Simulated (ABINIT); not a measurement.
# SiC: geometry relaxation (part 1 of 4)

The run: geometry relaxation of SiC (P6₃mc, 4 atoms in the cell). Method and program: Kohn-Sham DFT of a periodic cell, PBE, JTH PAW PBE v2.0, no spin polarisation (ABINIT 10.8.3).

The structure derives from an entry of the Crystallography Open Database.

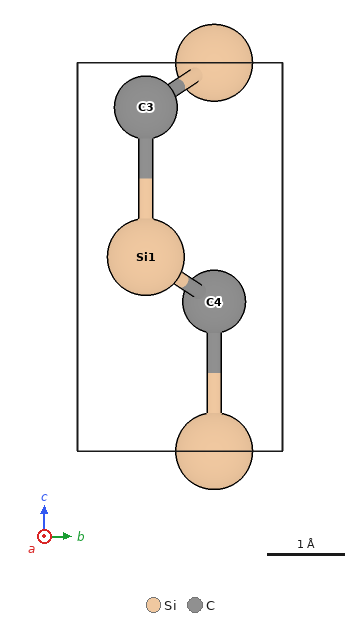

Fig. 1: The structure as given in the input (ball-and-stick view of the cell of the calculation, along the a axis; atoms are numbered from 1 in the order of the input). An atom can appear more than once, as a periodic image. Near neighbours in the periodic cell (some may lie outside the picture): Si has 4 C at 1.87 to 1.94 Å; C has 4 Si at 1.87 to 1.94 Å.

Summary

| quantity | value |
| --- | --- |
| outcome | converged |
| space group (tolerance 0.01 Å) | P6₃mc (186) |
| electrons treated | 16 |
| free energy | −530.1611 eV |
| Fermi energy | 10.162 eV |
| gap on the k-point mesh | 2.27 eV |
| pressure | 30.00 GPa |
| final volume | 37.43 Å³ |
| largest force (length of the vector) at the end | under 0.001 eV/Å |
| final cell | a = 2.976 Å, b = 2.976 Å, c = 4.879 Å, α = 90.00°, β = 90.00°, γ = 120.00° |
| hardware | 1 thread of Arm Neoverse V1, 24 GiB of memory available, shared host |

Remarks

The cell is under a pressure of 30 GPa at this level, so it is not at its volume of zero pressure.

Input file
```
# Pseudopotentials
pp_dirpath "./"
pseudos "Si.GGA_PBE-JTH.xml, C.GGA_PBE-JTH.xml"

# Structure
acell 3.076 3.076 5.048 Angstrom
rprim
     1.0000000000     0.0000000000     0.0000000000
    -0.5000000000     0.8660254038     0.0000000000
     0.0000000000     0.0000000000     1.0000000000
ntypat 2
znucl 14 6
natom 4
typat 1 1 2 2
xred
     0.6666666667     0.3333333333     0.5000000000
     0.3333333333     0.6666666667     0.0000000000
     0.6666666667     0.3333333333     0.8850000000
     0.3333333333     0.6666666667     0.3850000000
chkprim 0
chksymtnons 0
tolsym 1.0e-6

# Plane-wave basis
ecut 19.0
pawecutdg 38.0
pawxcdev 0
pawovlp -1

# k points
kptopt 1
ngkpt 10 10 5
nshiftk 1
shiftk 0.0 0.0 0.0

# Exchange and correlation
ixc 11

# Bands and occupations
nband 12
occopt 3
tsmear 0.05 eV

# SCF cycle
nstep 100
tolvrs 1.0e-9

# Output
iomode 3
prtwf 0
prtden 0
prteig 0
prtebands 0

# Relaxation
ionmov 2
ntime 60
tolmxf 5.0e-5
optcell 2
dilatmx 1.08
ecutsm 0.5
strtarget 3*-1.019679e-03 3*0.0
```

Command:
```bash
abinit run.abi > log 2>&1
```

Output
```
.Version 10.8.3 of ABINIT
 Symmetries : space group P6_3 m c (#186); Bravais hP (primitive hexag.)
================================================================================
 Values of the parameters that define the memory need of the present run
     intxc =       0    ionmov =       2      iscf =      17    lmnmax =       8
     lnmax =       4     mgfft =      45  mpssoang =       2    mqgrid =    3001
     natom =       4  nloc_mem =       2    nspden =       1   nspinor =       1
    nsppol =       1      nsym =      12    n1xccc =       1    ntypat =       2
    occopt =       3   xclevel =       2
       mpw =        1410          nfft =       32805          nkpt =          42
 PAW method is used; the additional fine FFT grid is defined by:
   mgfftf=        60    nfftf =     77760
================================================================================
================================================================================

--------------------------------------------------------------------------------
------------- Echo of variables that govern the present computation ------------
--------------------------------------------------------------------------------
 -outvars: echo values of preprocessed input variables --------
            acell      5.8127975633E+00  5.8127975633E+00  9.5393374836E+00 Bohr
              amu      2.80855000E+01  1.20110000E+01
          chkprim           0
      chksymtnons           0
          dilatmx      1.08000000E+00
             ecut      1.90000000E+01 Hartree
           ecutsm      5.00000000E-01 Hartree
           ionmov           2
              ixc          11
         kptrlatt       10    0    0      0   10    0      0    0    5
          kptrlen      4.76966874E+01
            natom           4
            nband          12
            ngfft          27      27      45
          ngfftdg          36      36      60
             nkpt          42
            nstep         100
             nsym          12
            ntime          60
           ntypat           2
           occopt           3
          optcell           2
        pawecutdg      3.80000000E+01 Hartree
          pawovlp     -1.0000000000E+00
         pawxcdev           0
           prtden           0
        prtebands           0
           prteig           0
            prtwf           0
            rprim      1.0000000000E+00  0.0000000000E+00  0.0000000000E+00
                      -5.0000000000E-01  8.6602540380E-01  0.0000000000E+00
                       0.0000000000E+00  0.0000000000E+00  1.0000000000E+00
          spgroup         186
        strtarget     -1.01967900E-03 -1.01967900E-03 -1.01967900E-03
                       0.00000000E+00  0.00000000E+00  0.00000000E+00
           tolsym      1.00000000E-06
           tolvrs      1.00000000E-09
           tsmear      1.83746611E-03 Hartree
            typat      1  1  2  2
           useylm           1
           xangst      1.5380000000E+00  8.8796471403E-01  2.5240000000E+00
                      -2.8748683756E-17  1.7759294281E+00  0.0000000000E+00
                       1.5380000000E+00  8.8796471403E-01  4.4674800000E+00
                      -2.8748683756E-17  1.7759294281E+00  1.9434800000E+00
            xcart      2.9063987816E+00  1.6780101190E+00  4.7696687418E+00
                      -5.4327138779E-17  3.3560202380E+00  0.0000000000E+00
                       2.9063987816E+00  1.6780101190E+00  8.4423136730E+00
                      -5.4327138779E-17  3.3560202380E+00  3.6726449312E+00
             xred      6.6666666667E-01  3.3333333333E-01  5.0000000000E-01
                       3.3333333333E-01  6.6666666667E-01  0.0000000000E+00
                       6.6666666667E-01  3.3333333333E-01  8.8500000000E-01
                       3.3333333333E-01  6.6666666667E-01  3.8500000000E-01
            znucl       14.00000    6.00000

================================================================================

 chkinp: Checking input parameters for consistency.

================================================================================
== DATASET  1 ==================================================================

--- !DatasetInfo
iteration_state: {dtset: 1, }
dimensions: {natom: 4, nkpt: 42, mband: 12, nsppol: 1, nspinor: 1, nspden: 1, mpw: 1410, }
cutoff_energies: {ecut:  19.0, pawecutdg:  38.0, }
electrons: {nelect:   1.60000000E+01, charge:   0.00000000E+00, occopt:   3.00000000E+00, tsmear:   1.83746611E-03, }
meta: {optdriver: 0, ionmov: 2, optcell: 2, iscf: 17, paral_kgb: 0, }
...

 Exchange-correlation functional for the present dataset will be:
  GGA: Perdew-Burke-Ernzerhof functional - ixc=11
  J.P.Perdew, K.Burke, M.Ernzerhof, PRL 77, 3865 (1996)

 Real(R)+Recip(G) space primitive vectors, cartesian coordinates (Bohr,Bohr^-1):
 R(1)=  5.8127976  0.0000000  0.0000000  G(1)=  0.1720342  0.0993240  0.0000000
 R(2)= -2.9063988  5.0340304  0.0000000  G(2)=  0.0000000  0.1986480  0.0000000
 R(3)=  0.0000000  0.0000000  9.5393375  G(3)=  0.0000000  0.0000000  0.1048291
 Unit cell volume ucvol=  2.7913818E+02 bohr^3
 Angles (23,13,12)=  9.00000000E+01  9.00000000E+01  1.20000000E+02 degrees

 Coarse grid specifications (used for wave-functions):

 getcut: wavevector=  0.0000  0.0000  0.0000  ngfft=  27  27  45
         ecut(hartree)=     22.162   => boxcut(ratio)=   2.11276

 Fine grid specifications (used for densities):

 getcut: wavevector=  0.0000  0.0000  0.0000  ngfft=  36  36  60
         ecut(hartree)=     44.323   => boxcut(ratio)=   2.06651

--- Pseudopotential description ------------------------------------------------
- pspini: atom type   1  psp file is ./Si.GGA_PBE-JTH.xml
 Pseudopotential format is: paw10
 basis_size (lnmax)=  4 (lmn_size=  8), orbitals=   0   0   1   1
 Spheres core radius: rc_sph= 1.90944987
 Shapefunction is BESSEL type: shapef(r,l)=aa(1,l)*jl(q(1,l)*r)+aa(2,l)*jl(q(2,l)*r)
 Radius for shape functions =  1.60149249
 Compensation charge density is not taken into account in XC energy/potential

- pspini: atom type   2  psp file is ./C.GGA_PBE-JTH.xml
 Pseudopotential format is: paw10
 basis_size (lnmax)=  4 (lmn_size=  8), orbitals=   0   0   1   1
 Spheres core radius: rc_sph= 1.50736703
 Shapefunction is SIN type: shapef(r)=[sin(pi*r/rshp)/(pi*r/rshp)]**2
 Radius for shape functions =  1.30052589
 Compensation charge density is not taken into account in XC energy/potential

   2.91409616E+02                                ecore*ucvol(ha*bohr**3)
--------------------------------------------------------------------------------

================================================================================

=== [ionmov= 2] Broyden-Fletcher-Goldfarb-Shanno method (forces)
================================================================================

--- Iteration: ( 1/60) Internal Cycle: (1/1)
--------------------------------------------------------------------------------

---SELF-CONSISTENT-FIELD CONVERGENCE--------------------------------------------

--- !BeginCycle
iteration_state: {dtset: 1, itime: 1, icycle: 1, }
solver: {iscf: 17, nstep: 100, nline: 4, wfoptalg: 10, }
tolerances: {tolvrs: 1.00E-09, }
...

     iter   Etot(hartree)      deltaE(h)  residm     nres2
 ETOT  1  -19.584292614811    -1.958E+01 7.279E-02 3.767E+01
 ETOT  2  -19.499690978498     8.460E-02 1.062E-02 3.659E+00
 ETOT  3  -19.495646197785     4.045E-03 3.554E-03 5.238E-01
 ETOT  4  -19.495729382168    -8.318E-05 8.544E-04 4.840E-03
 ETOT  5  -19.495757483232    -2.810E-05 3.674E-04 1.122E-03
 ETOT  6  -19.495773474820    -1.599E-05 3.554E-04 5.397E-05
 ETOT  7  -19.495774372122    -8.973E-07 2.216E-04 7.025E-06
 ETOT  8  -19.495774558940    -1.868E-07 1.540E-04 5.116E-07
 ETOT  9  -19.495774618355    -5.942E-08 7.812E-05 2.476E-08
 ETOT 10  -19.495774635392    -1.704E-08 5.626E-05 2.640E-08
 ETOT 11  -19.495774639700    -4.307E-09 2.674E-05 1.814E-09
 ETOT 12  -19.495774640877    -1.178E-09 2.211E-05 1.570E-09
 ETOT 13  -19.495774641198    -3.212E-10 1.151E-05 3.886E-10

 At SCF step   13       nres2   =  3.89E-10 < tolvrs=  1.00E-09 =>converged.

 Cartesian components of stress tensor (hartree/bohr^3)
  sigma(1 1)= -1.59905768E-04  sigma(3 2)=  0.00000000E+00
  sigma(2 2)= -1.59905769E-04  sigma(3 1)=  0.00000000E+00
  sigma(3 3)=  3.91927773E-07  sigma(2 1)=  0.00000000E+00

--- !ResultsGS
iteration_state: {dtset: 1, itime: 1, icycle: 1, }
comment   : Summary of ground state results
lattice_vectors:
- [  5.8127976,   0.0000000,   0.0000000, ]
- [ -2.9063988,   5.0340304,   0.0000000, ]
- [  0.0000000,   0.0000000,   9.5393375, ]
lattice_lengths: [   5.81280,    5.81280,    9.53934, ]
lattice_angles: [ 90.000,  90.000, 120.000, ] # degrees, (23, 13, 12)
lattice_volume:   2.7913818E+02
convergence: {deltae: -3.212E-10, res2:  3.886E-10, residm:  1.151E-05, diffor: null, }
etotal    :  -1.94957746E+01
entropy   :   0.00000000E+00
fermie    :   3.41075722E-01
cartesian_stress_tensor: # hartree/bohr^3
- [ -1.59905768E-04,   0.00000000E+00,   0.00000000E+00, ]
- [  0.00000000E+00,  -1.59905769E-04,   0.00000000E+00, ]
- [  0.00000000E+00,   0.00000000E+00,   3.91927773E-07, ]
pressure_GPa:   3.1325E+00
xred      :
- [  6.6667E-01,   3.3333E-01,   5.0000E-01, Si]
- [  3.3333E-01,   6.6667E-01,   0.0000E+00, Si]
- [  6.6667E-01,   3.3333E-01,   8.8500E-01,  C]
- [  3.3333E-01,   6.6667E-01,   3.8500E-01,  C]
cartesian_forces: # hartree/bohr
- [ -1.85290831E-28,  -2.13955422E-28,   1.44459834E-02, ]
- [  1.85290831E-28,   0.00000000E+00,   1.44459834E-02, ]
- [ -3.70581661E-28,  -1.06977711E-28,  -1.44459834E-02, ]
- [  3.70581661E-28,   3.20933133E-28,  -1.44459834E-02, ]
force_length_stats: {min:   1.44459834E-02, max:   1.44459834E-02, mean:   1.44459834E-02, }
...

 Integrated electronic density in atomic spheres:
 ------------------------------------------------
 Atom  Sphere_radius  Integrated_density
    1        1.90945          1.66659643
    2        1.90945          1.66659643
    3        1.50737          2.57341101
    4        1.50737          2.57341101

---OUTPUT-----------------------------------------------------------------------

 Cartesian coordinates (xcart) [bohr]
  2.90639878164617E+00  1.67801011898597E+00  4.76966874179124E+00
 -5.43271387790702E-17  3.35602023797194E+00  0.00000000000000E+00
  2.90639878164617E+00  1.67801011898597E+00  8.44231367297050E+00
 -5.43271387790702E-17  3.35602023797194E+00  3.67264493117926E+00
 Reduced coordinates (xred)
  6.66666666666667E-01  3.33333333333333E-01  5.00000000000000E-01
  3.33333333333333E-01  6.66666666666667E-01  0.00000000000000E+00
  6.66666666666667E-01  3.33333333333333E-01  8.85000000000000E-01
  3.33333333333333E-01  6.66666666666667E-01  3.85000000000000E-01
 Cartesian forces (fcart) [Ha/bohr]; max,rms= 1.44460E-02 8.34039E-03 (free atoms)
 -1.85290830711764E-28 -2.13955421975768E-28  1.44459833947096E-02
  1.85290830711764E-28  0.00000000000000E+00  1.44459833947096E-02
 -3.70581661423528E-28 -1.06977710987884E-28 -1.44459833947096E-02
  3.70581661423528E-28  3.20933132963652E-28 -1.44459833947096E-02
 Gradient of E wrt nuclear positions in reduced coordinates (gred)
  1.07705808926175E-27  5.38529044630877E-28 -1.37805110884363E-01
 -1.07705808926175E-27  5.38529044630877E-28 -1.37805110884363E-01
  2.15411617852351E-27 -5.38529044630877E-28  1.37805110884363E-01
 -2.15411617852351E-27 -5.38529044630877E-28  1.37805110884363E-01
 Scale of Primitive Cell (acell) [bohr]
  5.81279756329234E+00  5.81279756329234E+00  9.53933748358248E+00
 Real space primitive translations (rprimd) [bohr]
  5.81279756329234E+00  0.00000000000000E+00  0.00000000000000E+00
 -2.90639878164617E+00  5.03403035695790E+00  0.00000000000000E+00
  0.00000000000000E+00  0.00000000000000E+00  9.53933748358248E+00
 Unitary Cell Volume (ucvol) [Bohr^3]=  2.79138179781608E+02
 Angles (23,13,12)= [degrees]
  9.00000000000000E+01  9.00000000000000E+01  1.19999999999554E+02
 Lengths [Bohr]
  5.81279756329234E+00  5.81279756337067E+00  9.53933748358248E+00
 Stress tensor in cartesian coordinates (strten) [Ha/bohr^3]
 -1.59905768455696E-04  0.00000000000000E+00  0.00000000000000E+00
  0.00000000000000E+00 -1.59905768584354E-04  0.00000000000000E+00
  0.00000000000000E+00  0.00000000000000E+00  3.91927772750746E-07
 Total energy (etotal) [Ha]= -1.94957746411983E+01

--- Iteration: ( 2/60) Internal Cycle: (1/1)
--------------------------------------------------------------------------------

---SELF-CONSISTENT-FIELD CONVERGENCE--------------------------------------------

--- !BeginCycle
iteration_state: {dtset: 1, itime: 2, icycle: 1, }
solver: {iscf: 17, nstep: 100, nline: 4, wfoptalg: 10, }
tolerances: {tolvrs: 1.00E-09, }
...

     iter   Etot(hartree)      deltaE(h)  residm     nres2
 ETOT  1  -19.497525355142    -1.950E+01 6.030E-04 6.844E+00
 ETOT  2  -19.487640452122     9.885E-03 7.400E-04 6.662E-01
 ETOT  3  -19.486392705435     1.248E-03 2.234E-04 2.810E-02
 ETOT  4  -19.486413096458    -2.039E-05 3.641E-04 2.100E-03
 ETOT  5  -19.486420609522    -7.513E-06 1.110E-04 9.921E-05
 ETOT  6  -19.486421429886    -8.204E-07 1.986E-04 6.461E-06
 ETOT  7  -19.486421472606    -4.272E-08 5.588E-05 3.881E-07
 ETOT  8  -19.486421477087    -4.481E-09 9.920E-05 2.408E-08
 ETOT  9  -19.486421477860    -7.726E-10 2.560E-05 2.517E-09
 ETOT 10  -19.486421477986    -1.257E-10 4.367E-05 2.476E-10

 At SCF step   10       nres2   =  2.48E-10 < tolvrs=  1.00E-09 =>converged.

 Cartesian components of stress tensor (hartree/bohr^3)
  sigma(1 1)= -8.77241402E-04  sigma(3 2)=  0.00000000E+00
  sigma(2 2)= -8.77241402E-04  sigma(3 1)=  0.00000000E+00
  sigma(3 3)= -7.79392043E-04  sigma(2 1)=  0.00000000E+00

--- !ResultsGS
iteration_state: {dtset: 1, itime: 2, icycle: 1, }
comment   : Summary of ground state results
lattice_vectors:
- [  5.6628669,   0.0000000,   0.0000000, ]
- [ -2.8314335,   4.9041866,   0.0000000, ]
- [  0.0000000,   0.0000000,   9.2474135, ]
lattice_lengths: [   5.66287,    5.66287,    9.24741, ]
lattice_angles: [ 90.000,  90.000, 120.000, ] # degrees, (23, 13, 12)
lattice_volume:   2.5681691E+02
convergence: {deltae: -1.257E-10, res2:  2.476E-10, residm:  4.367E-05, diffor: null, }
etotal    :  -1.94864215E+01
entropy   :   0.00000000E+00
fermie    :   3.70446174E-01
cartesian_stress_tensor: # hartree/bohr^3
- [ -8.77241402E-04,   0.00000000E+00,   0.00000000E+00, ]
- [  0.00000000E+00,  -8.77241402E-04,   0.00000000E+00, ]
- [  0.00000000E+00,   0.00000000E+00,  -7.79392043E-04, ]
pressure_GPa:   2.4850E+01
xred      :
- [  6.6667E-01,   3.3333E-01,   5.0151E-01, Si]
- [  3.3333E-01,   6.6667E-01,   1.5144E-03, Si]
- [  6.6667E-01,   3.3333E-01,   8.8349E-01,  C]
- [  3.3333E-01,   6.6667E-01,   3.8349E-01,  C]
cartesian_forces: # hartree/bohr
- [  2.10999363E-28,   7.03470720E-29,   1.07559930E-02, ]
- [ -3.86336863E-29,  -1.14957410E-28,   1.07559930E-02, ]
- [  1.04013771E-28,  -5.26745149E-28,  -1.07559930E-02, ]
- [ -2.76379448E-28,   5.71355487E-28,  -1.07559930E-02, ]
force_length_stats: {min:   1.07559930E-02, max:   1.07559930E-02, mean:   1.07559930E-02, }
...

 Integrated electronic density in atomic spheres:
 ------------------------------------------------
 Atom  Sphere_radius  Integrated_density
    1        1.90945          1.76010061
    2        1.90945          1.76010061
    3        1.50737          2.67169897
    4        1.50737          2.67169897

---OUTPUT-----------------------------------------------------------------------
```
